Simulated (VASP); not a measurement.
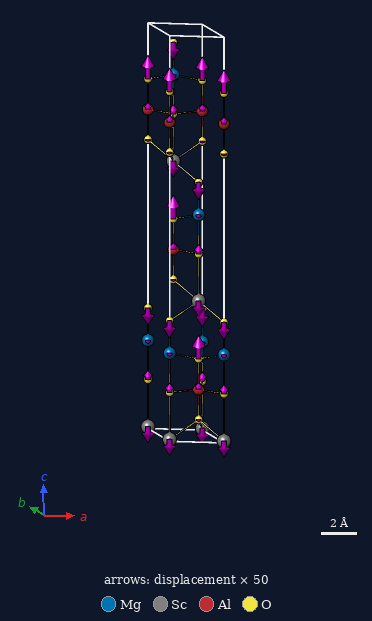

A relaxation of solid MgScAlO4 (set up in R3m). The starting structure is drawn; purple arrows show the displacements (the part carried along by the change of the cell is left out), magnified 50 times.

A ball-and-stick model of the conventional cell (3 times the calculation's cell), seen slightly off an axis. Lengths and directions refer to the drawn axes.

The run lets cell and atoms move.

These are results of VASP 6.6.1, Kohn-Sham DFT of a periodic cell, PBEsol, VASP PAW PBE potentials, recommended, not measurements.

Input
```
SYSTEM = MgScAlO4
PREC     = Accurate       ! precision mode
ENCUT    = 520            ! plane-wave cutoff, eV
EDIFF    = 1E-7           ! SCF threshold, eV
ISMEAR   = 0              ! smearing method
SIGMA    = 1.0            ! smearing width, eV
LREAL    = .FALSE.        ! projectors in reciprocal space
LASPH    = .TRUE.         ! aspherical terms in the spheres
NELM     = 100            ! most SCF steps
ALGO     = Normal         ! electronic algorithm
ISIF     = 4              ! what is computed and relaxed
LWAVE    = .FALSE.        ! write WAVECAR
LCHARG   = .FALSE.        ! write CHGCAR
GGA      = PS             ! functional
IBRION   = 2              ! ionic algorithm
NSW      = 80             ! ionic steps
EDIFFG   = -0.002         ! ionic threshold
KPAR     = 8
```

Launched with:
```bash
cat potpaw_PBE.64/Mg/POTCAR potpaw_PBE.64/Sc_sv/POTCAR potpaw_PBE.64/Al/POTCAR potpaw_PBE.64/O/POTCAR > POTCAR
mpirun -np 8 vasp_std > vasp.out
```

Question: What happened in the run?

Answer: The largest move relative to the cell is that of an O atom, 0.029 Å along +c. By element the largest moves are O 0.029 Å, Sc 0.020 Å, Al 0.008 Å, Mg 0.005 Å. The drawn cell changes at constant volume: a = b 3.141 → 3.147 Å (+0.2 %), c 24.067 → 23.978 Å (−0.4 %). Near-neighbour distances that change, for instance: Mg–O 2.322 → 2.298 Å, Mg–O 1.918 → 1.894 Å, O–Sc 2.797 → 2.818 Å, Al–O 1.812 → 1.825 Å. The space group stays R3m (No. 160). Over 13 geometry steps the energy falls by 1.6 meV per atom. Largest force component: 0.45 eV/Å at the start, 0.0013 eV/Å at the end. Pressure: 20.58 GPa at the start and 20.01 GPa at the end. It ran on 8 threads of Intel(R) Xeon(R) Platinum 8488C (Sapphire Rapids), on a shared host.

The PBEsol cell relaxation behind this (7 atoms in its input) took 26 min of wall time on 8 MPI ranks of Intel Xeon Platinum 8488C (Sapphire Rapids). The machine was shared, so the time is rough.
